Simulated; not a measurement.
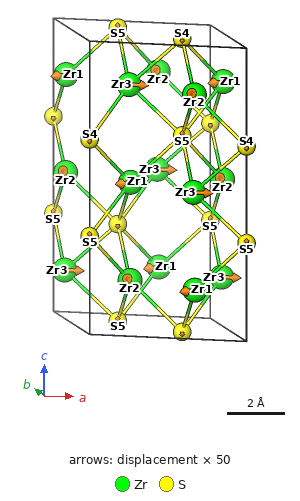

This is a relaxation of a crystal of Zr3S2 (set up in R32). The starting structure is drawn; orange arrows show the displacements (the part carried along by the change of the cell is left out), 50 times their true length.

A ball-and-stick model of the conventional cell (3 times the calculation's cell), seen slightly off an axis. Lengths and directions refer to the drawn axes.

The run lets cell and atoms move.

These are results of an electronic-structure code, Kohn-Sham DFT of a periodic cell, PBEsol, DFT+U, built-in PAW, not measurements.

Input
```yaml
crystal:
  lattice:
    - [2.9025379727, 1.6757810799, 3.4877732718]
    - [-2.9025379727, 1.6757810799, 3.4877732718]
    - [0.0, -3.3515621597, 3.4877732718]
  atoms:
    - { symbol: Zr, position: [0.838727, 0.5, 0.161273] }
    - { symbol: Zr, position: [0.5, 0.161273, 0.838727] }
    - { symbol: Zr, position: [0.161273, 0.838727, 0.5] }
    - { symbol: S, position: [0.665023, 0.665023, 0.665023] }
    - { symbol: S, position: [0.334977, 0.334977, 0.334977] }
hamiltonian:
  xc: pbesol
  pseudopotentials: { kind: paw }
  hubbard: { sites: [{ species: Zr, l: d, u_eff: 5.0 }] }
kpoints:
  mp_grid: { grid: [6, 6, 6] }
scf:
  occupations: { method: fermi_dirac, width: 0.05 }
output:
  forces: true
  stress: true
  eigenvalues: true
relax:
  f_tol: 0.01
  max_steps: 40
  cell: { stress_tol: 0.05 }
```

Launched with:
```bash
dft run input.yaml --threads 2 --pin off --max-ram 5632MiB --backend cpu --events-out ev --progress --plain --runs-dir out
```

### Atoms of which element are displaced furthest, and by how much?

Zirconium: up to 0.015 Å, against 0.004 Å for sulfur.

### What happened in the run?

Over 3 accepted moves (5 points after the start) the energy falls by 6.6 meV per cell of the calculation. The largest force component goes from 0.15 to 0.0067 eV/Å. The pressure goes from 0.87 to 0.01 GPa. The line search rejected the trial step at point 1 of the run, counted from 0. At 1 point the geometry stayed and the basis and grid were re-selected for the new cell (energy shift of 0.1 meV per cell of the calculation at most each time). The largest moves relative to the cell, 0.015 Å, are those of Zr1, Zr2 and Zr3. Zr1 goes along [−1 −1 0]. Largest moves by element: Zr 0.015 Å, S 0.004 Å. The drawn cell changes as follows: a = b 5.805 → 5.819 Å (+0.2 %), c 10.463 → 10.511 Å (+0.5 %); the volume changes by +0.9 %. Some distances before and after: Zr1–Zr2 3.325 → 3.346 Å, Zr1–Zr2 (another image) 3.406 → 3.388 Å, Zr1–S4 2.605 → 2.622 Å, Zr1–Zr2 (another image) 3.488 → 3.504 Å. The space group stays R32 (No. 155). At step 1 the optimiser overshot: the energy rose above the start, and later steps came back. Cost: 30 s on 2 threads of Intel(R) Xeon(R) Platinum 8488C (Sapphire Rapids) (shared host), peak memory 0.52 GiB.
